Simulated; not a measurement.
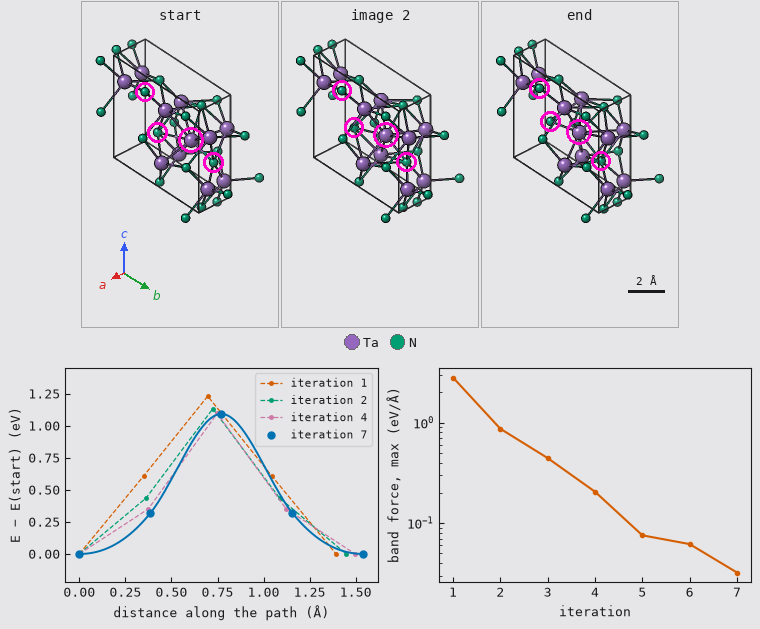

NEB run on a defect cell of composition Ta9N8 (17 atoms in the cell). Images are numbered from 0 (start) to 4 (end). The plot follows the band through its iterations. A ball-and-stick model of the simulation cell (origin moved), seen slightly off an axis. The atoms that move most are ringed. Bonds to atoms that aren't drawn are left out.

Theory: DFT PBE, scalar-relativistic, plane waves, PAW. Run with plane-wave cutoff 420 eV; k-point mesh 4 × 5 × 5; Gaussian smearing 0.1 eV; 3 movable images; climbing image.

Q: Judge this run.

A: The run is converged, with reservations. The band converged in 7 iterations. The largest component of the band force went from 2.8 to 0.032 eV/Å. The climbing image converged on the top of the path. Its curvatures weren't checked. The first iteration put the highest image at 1.23 eV. The barrier is about 1.09 eV in both directions, with image 2 at the top; the ends have the same energy.

Limits of the set-up: the cell has an odd number of electrons but was run without spin polarisation; the periodic images lie only 5.8 Å apart, so the values are limited by the cell's size.

The run took 17 min on 4 threads of Intel(R) Xeon(R) Processor @ 2.50GHz (Skylake/Cascade Lake), on a shared host, peak memory 2.6 GiB.
